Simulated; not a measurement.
**B6N6Cl: single-point calculation (part 3 of 3)**

B6N6Cl (slab, 13 atoms in the cell); DFT PBEsol, scalar-relativistic, plane waves, PAW, PAW set soft_1, spin-polarised; cutoff 420 eV, 6×7×1 k-mesh, Gaussian smearing of 0.05 eV, collinear spins. The structure derives from a Materials Project entry.

The program's output, continued:
```
SCF iter  39: F=—  HF=-4249.943472 eV  |F-HF|=—  |Δ(HF+E_count)|=   3.14e-8  Δρ=4.58e-6 (↑1.29e-6 ↓4.58e-6)  dr2=7.74e-8  dr2_m=1.76e-8  M=-1.708 μB ∫|m|=3.677 μB  β_m=1.20  ethr=1.82e-10  p=-0.320 e·Å  D=-1.32e-1 V/Å  ΔV_dip=2.78 eV  dr2_dipole=1.92e-10  V_vac-E_F(+/−)=7.98/5.20 eV  ⟨swp⟩=19.2  Hψ=12812  notcnv=0  κ⁻¹=4.0e-5(r=8)
iter 40 met the thresholds in force, and the SCF goes on: an eigenvalue changes by 1.71 meV, over its tolerance of 0.50 meV (output.eigenvalues, Limitations)
SCF iter  40: F=-4249.943471 eV  HF=-4249.943472 eV  |F-HF|=7.53e-8  |Δ(HF+E_count)|=   1.46e-8  Δρ=2.02e-6 (↑1.66e-6 ↓2.02e-6)  dr2=8.81e-8  dr2_m=3.60e-9  M=-1.708 μB ∫|m|=3.676 μB  β_m=1.20  ethr=1.41e-10  p=-0.320 e·Å  D=-1.32e-1 V/Å  ΔV_dip=2.78 eV  dr2_dipole=3.26e-8  V_vac-E_F(+/−)=7.98/5.20 eV  ⟨swp⟩=5.4  Hψ=5640  notcnv=0  κ⁻¹=1.9e-5(r=8)
SCF iter  41: F=-4249.943472 eV  HF=-4249.943472 eV  |F-HF|=1.36e-10  |Δ(HF+E_count)|=   1.64e-8  Δρ=1.07e-6 (↑7.32e-7 ↓1.07e-6)  dr2=1.10e-8  dr2_m=1.36e-9  M=-1.708 μB ∫|m|=3.677 μB  ethr=1.41e-10  p=-0.320 e·Å  D=-1.32e-1 V/Å  ΔV_dip=2.78 eV  dr2_dipole=4.01e-12  V_vac-E_F(+/−)=7.98/5.20 eV  ⟨swp⟩=4.2  Hψ=5550  notcnv=0
SCF 1 converged in 41 iterations: F = -4249.943472 eV  dr2 = 1.10e-8
  greatest PAW one-centre occupation: 0.917 electrons in one spin orbital (limit 2), on the Cl atom at site 12 (counted from 0), in its partial waves of l = 0
```

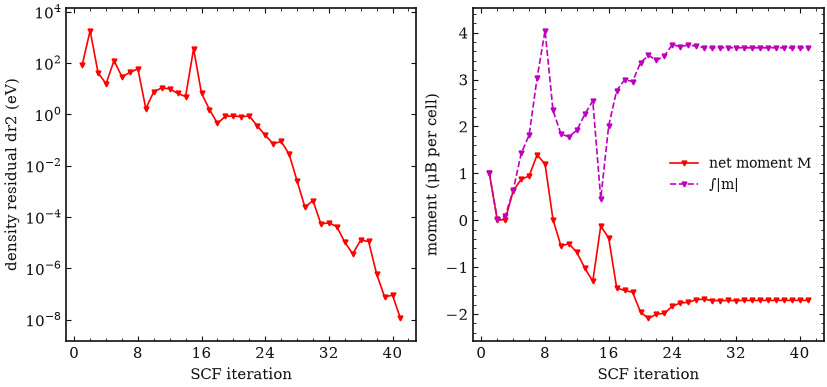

*Convergence of the self-consistent field: density residual dr2 and magnetic moment against the SCF iteration.*

The residual falls unevenly and jumps up by a factor of two or more 5 times on the way down. The net moment goes from 1.0 to −1.7 μB per cell.

```
this state was not tested for a lower state beside it, because the mixer in use, unlike msr1, does not test its closes by its own steps (another_mixer; see scf.mixing.algorithm and scf.lower_state_search)
SCF converged after 41 iterations
an eigenvalue changed by more than its tolerance at an iteration that met the thresholds in force, so the SCF went on 1 time: the last check found none over its tolerance
Magnetization: -1.7082 μB (26.6459 up, 28.3541 down)
Absolute magnetization: 3.6821 μB (∫|ρ↑−ρ↓|, with the PAW one-centre terms)
Spin contamination: 1.0185 ħ² per cell (⟨S²⟩ above its minimum at these occupations)
Per-site moments (μB) at R_I (Å): [(-0.1648402637954271, 0.5962189859365256), (-0.16500205045663852, 0.5962189859365256), (-0.040556319409445984, 0.5961615074281482), (-0.036319434173544385, 0.5961615074281482), (-0.018387395743894416, 0.5862247458816909), (-0.010413829697766715, 0.5862247458816909), (-0.028522360910661577, 0.5862247458816909), (-0.02631012536465151, 0.5862247458816909), (0.0033790764633724003, 0.5715056450196941), (0.003973731112533968, 0.5715056450196941), (0.10966817802840581, 0.5715056450196941), (-0.38770997064455354, 0.5715056450196941), (0.5605103707142677, 1.1777890562804627)]
Free energy (F): -4249.943472 eV
Harris-Foulkes:  -4249.943472 eV  (|F-HF|=1.36e-10)
Internal energy: -4249.930855 eV  (E = F + TS)
E sigma→0 (E₀):  -4249.937164 eV
Entropy (-TS):   -0.012616 eV (-0.970 meV/atom)
Fermi energy:    -3.227283 eV
Dipole field:    D = -0.131529 V/Å  (p = -0.320024 e·Å, saw-weighted, corrected)
Work function:   Φ+ = 7.9799 eV   Φ− = 5.2003 eV
Levels:          The Fermi level and band energies are counted from a zero that moves with the ramp; work functions are not
--- Per-component energies (eV) ---
  E_band       = -572.136281
  E_kinetic    = 1215.784232
  E_local      = -22780.390654  (includes V_loc(G=0)·N_el)
  E_nonlocal   = 295.610994
  E_hartree    = 10811.981429
  E_xc         = -641.398044
  E_vxc        = -777.671284  (∫ρ·V_xc dr)
  E_paw        = -1834.550552  (= ΣΔE_a)
  E_vpaw       = -144.562402  (= ΣTr[D̂ρ^β])
  E_aug_tail   = 0.005394  (compensation charges beyond the density's cutoff)
  E_efield     = 0.021046  (sawtooth field / dipole correction)
  E_vefield    = -4.868343  (∫n·V_field dr)
  E_ewald      = 8682.670009
  E_core_change = 0.335291  (= ΣΔE_core)
  E_smearing   = -0.012616  (= −TS)
  E_closure    = 0.000000  (closes the sum)
  Σ components = -4249.943472   (vs F -4249.943472, Δ=0.00e0)
--- Forces (eV/Å), atoms counted from 1 ---
  atom   1  B     -0.01169857    -0.69950092     1.23882528
  atom   2  B      0.01094718    -0.69657522     1.23660373
  atom   3  N      0.00192378     1.45972015    -2.19078763
  atom   4  N      0.00076339     1.51500651    -2.28225601
  atom   5  B     -0.01416996    -0.59133451     0.60235502
  atom   6  B      0.00968031    -0.61044428     0.55919734
  atom   7  N      0.18298963    -0.76389597     0.92291150
  atom   8  N     -0.16685924    -0.73170707     0.91579244
  atom   9  B     -0.45388138     0.69617294    -0.49181018
  atom  10  B      0.40935810     0.65913958    -0.47219377
  atom  11  N      0.11019994    -0.09542967     1.05605564
  atom  12  N     -0.01594508     0.16362763    -0.17842126
  atom  13  Cl    -0.06330970    -0.30478302    -0.91627512
  max |Σ_I F_I| component: 3.84e-6 eV/Å
--- Band table (eV; the first three rows and the last of 44) ---
  k-point 0 ↑: bands = ["-21.7405", "-20.1591", "-19.3715", "-18.6643", "-18.0620", "-17.4265", "-16.1206", "-13.0432", "-12.2396", "-11.8322", "-11.2999", "-9.9227", "-8.6375", "-8.4106", "-8.3844", "-8.3261", "-7.3985", "-7.3853", "-6.3540", "-6.0085", "-5.6593", "-4.7478", "-4.6328", "-3.9311", "-3.7717", "-3.6455", "-3.1291", "-2.9827", "-1.9165", "-0.6244", "0.0313", "0.8183", "1.0288", "1.3717", "2.2178", "2.4145", "3.6393", "3.8482", "4.3331", "4.9003", "4.9363"]
  k-point 1 ↑: bands = ["-21.7205", "-20.1562", "-19.3656", "-18.6561", "-18.0757", "-17.4212", "-16.1122", "-13.0437", "-12.2469", "-11.8501", "-11.3010", "-9.9290", "-8.9038", "-8.4057", "-8.3903", "-8.3364", "-7.3977", "-7.3482", "-6.3575", "-5.8573", "-5.7317", "-4.7426", "-4.7192", "-4.0155", "-3.7979", "-3.6338", "-3.1247", "-3.0173", "-1.8068", "-0.6162", "-0.0370", "0.8950", "1.1400", "1.4234", "2.3533", "2.5947", "3.7947", "4.0244", "4.5324", "4.9130", "5.0826"]
  k-point 2 ↑: bands = ["-21.6741", "-20.1509", "-19.3524", "-18.6375", "-18.1070", "-17.4091", "-16.0930", "-13.0456", "-12.2639", "-11.8897", "-11.3024", "-9.9430", "-9.3501", "-8.4034", "-8.3950", "-8.3310", "-7.4214", "-7.3961", "-6.3658", "-5.8871", "-5.5624", "-4.9065", "-4.7211", "-4.2070", "-3.8289", "-3.6053", "-3.1267", "-3.0688", "-1.5727", "-0.6168", "-0.1875", "1.0322", "1.2877", "1.5488", "2.9070", "3.1623", "3.9940", "4.6209", "4.9424", "5.2127", "5.5087"]
  k-point 21 ↓: bands = ["-20.9439", "-20.9353", "-19.7073", "-19.5027", "-18.2020", "-17.6403", "-15.4124", "-11.7715", "-11.7479", "-11.2212", "-11.2002", "-10.0782", "-9.9266", "-9.1642", "-9.0869", "-8.5114", "-8.4985", "-8.1606", "-8.0849", "-6.6647", "-6.5207", "-4.7434", "-4.6338", "-4.5367", "-3.9275", "-3.5169", "-3.4441", "-3.3925", "-3.3900", "-2.6312", "0.2538", "0.2557", "2.9917", "3.0373", "4.1822", "4.1829", "4.5438", "4.7230", "5.1346", "5.1459", "5.7816"]
--- Löwdin populations: 13 sites ---
  site symbol       q [e]    m [muB]
     0      B      2.6757    -0.7826
     1      B      2.6759    -0.7833
     2      N      5.3014    -0.0102
     3      N      5.3009    -0.0058
     4      B      2.6434    -0.0527
     5      B      2.6471    -0.0426
     6      N      5.2890    -0.0472
     7      N      5.2902    -0.0435
     8      B      2.6639     0.0291
     9      B      2.6621     0.0301
    10      N      5.2021     0.2049
    11      N      5.1197    -0.8313
    12     Cl      7.0618     0.6461
  spilling = 0.008488 (of n_electrons = 55.000000)
```

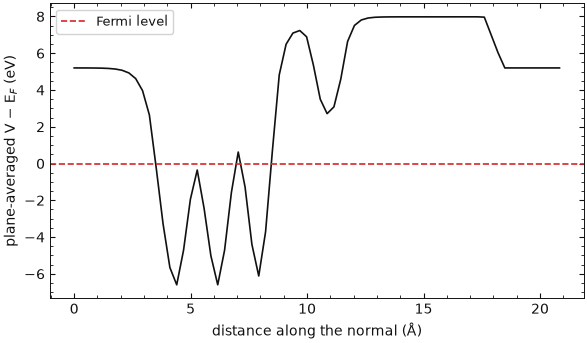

*Plane average of the electrostatic potential energy of an electron across the cell, from the Fermi level.*

The vacuum level lies 7.98 eV above the Fermi level on the upper side and 5.20 eV on the lower.

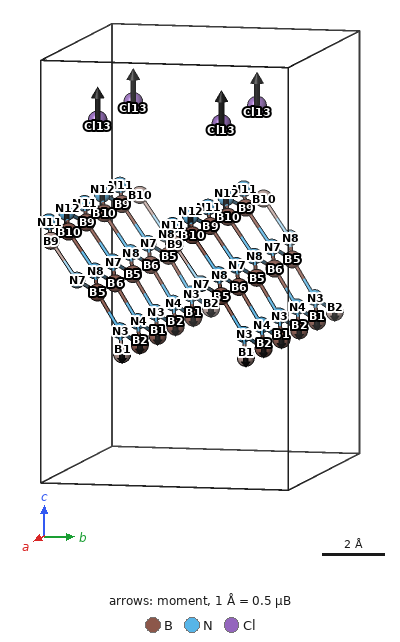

*Magnetic moments of the sites as black arrows (ball-and-stick view of the 2 × 2 repeat of the cell, with the vacuum cut short, seen slightly off an axis; neighbours outside the cell are drawn fainter; atoms are numbered from 1 in the order of the input); small moments hardly show. The run is collinear, so the axis drawn is arbitrary.*

Site moments: Cl13 (0.56 μB); N12 (−0.39 μB); B1, B2 (−0.17 μB); N11 (0.11 μB). They are counted near the atoms and needn't add up to the moment of the cell.

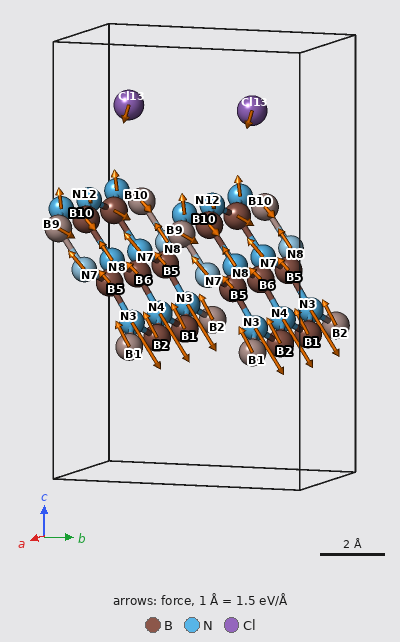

*Forces on the atoms as orange arrows (ball-and-stick view of the 1 × 2 repeat of the cell, with the vacuum cut short, seen slightly off an axis; neighbours outside the cell are drawn fainter; atoms are numbered from 1 in the order of the input).*

The largest act on N4 (2.74 eV/Å); N3 (2.63 eV/Å); B1, B2 (1.42 eV/Å); N7 (1.21 eV/Å), among others. The geometry is not a stationary point of this energy.

This output came from the following input.

Input:
```yaml
crystal:
  lattice:
    - [5.0085698623, 0.0, 0.0]
    - [0.0, 4.1595349811, 0.0]
    - [0.0, 0.0, 21.1331634959]
  atoms:
    - { symbol: B, position: [0.25, 0.7284967927, 0.1892759691] }
    - { symbol: B, position: [0.75, 0.7284967927, 0.1892759691] }
    - { symbol: "N", position: [0.0, 0.6380607127, 0.2184359631] }
    - { symbol: "N", position: [0.5, 0.6380607127, 0.2184359631] }
    - { symbol: B, position: [0.0, 0.4570291918, 0.276807335] }
    - { symbol: B, position: [0.5, 0.4570291918, 0.276807335] }
    - { symbol: "N", position: [0.25, 0.363755641, 0.3027804551] }
    - { symbol: "N", position: [0.75, 0.363755641, 0.3027804551] }
    - { symbol: B, position: [0.25, 0.1532159848, 0.3628676453] }
    - { symbol: B, position: [0.75, 0.1532159848, 0.3628676453] }
    - { symbol: "N", position: [0.0, 0.06462585, 0.3848531006] }
    - { symbol: "N", position: [0.5, 0.06462585, 0.3848531006] }
    - { symbol: Cl, position: [0.0625, 0.18962585, 0.516873089], spin: 1.0 }
basis:
  ecutwfc: 420
kpoints:
  mp_grid: { grid: [6, 7, 1] }
hamiltonian:
  xc: pbesol
  pseudopotentials: { kind: paw, paw: { folder: soft_1 } }
scf:
  occupations: { method: gaussian, width: 0.05 }
output:
  forces: true
  eigenvalues: true
  populations: true
magnetization:
  spin_polarized: true
efield:
  axis: 3
  dipole_correction: true
  ramp_width: 0.04
```

Launch command:
```bash
dft run input.yaml --threads 1 --pin off --max-ram 3072MiB --backend cpu --events-out ev --progress --plain --runs-dir out
```

Summary:

- outcome: converged
- electrons treated: 55
- free energy: −4249.9435 eV
- work function, top face: 7.98 eV
- work function, bottom face: 5.20 eV
- Fermi energy: −3.227 eV
- gap on the k-point mesh: none (metallic)
- net moment of the cell: −1.71 μB
- integrated absolute moment: 3.68 μB
- work function (upper face): 7.98 eV
- largest force (length of the vector): 2.739 eV/Å
- hardware: 1 thread of Arm Neoverse N1, 98 GiB of memory available, shared host
- wall time: 7.8 min
- peak memory: 0.95 GiB

Notes on the run: the PAW datasets were made with another functional; no lower state was ruled out.
